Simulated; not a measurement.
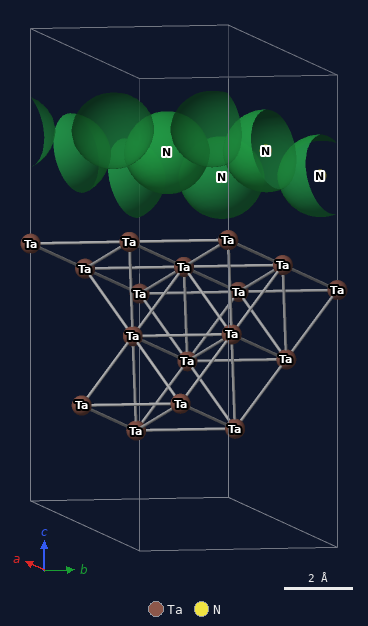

The picture shows: Ta3N (slab). Isosurface of the magnetisation density (up minus down) at +0.05 e/Å³ (green), seen at an oblique angle. Sticks mark near contacts.

A point of a scan over the structure, not its minimum; not relaxed (largest force 0.6 eV/Å); PAW files of the earlier set (soft_1); spin-polarised.

Method: DFT LDA, scalar-relativistic, plane waves, PAW.

Core electrons are frozen (PAW), and the valence fields are smoothed inside the atomic spheres.

> Where is the spin, and how is it ordered?

The largest spin moments sit on N: +2.6 μB in one cell of 4 atoms, with smaller moments on other sites: Ta (up to −0.07 μB): a single local moment. The cell of the calculation (4 atoms) carries 2.8 μB of net spin moment.

The LDA single point behind this (4 atoms in its input) took 60 s on one thread of Arm Neoverse V2, with a peak memory of 0.44 GiB. The host was shared, so the time is rough. The program was a development build.
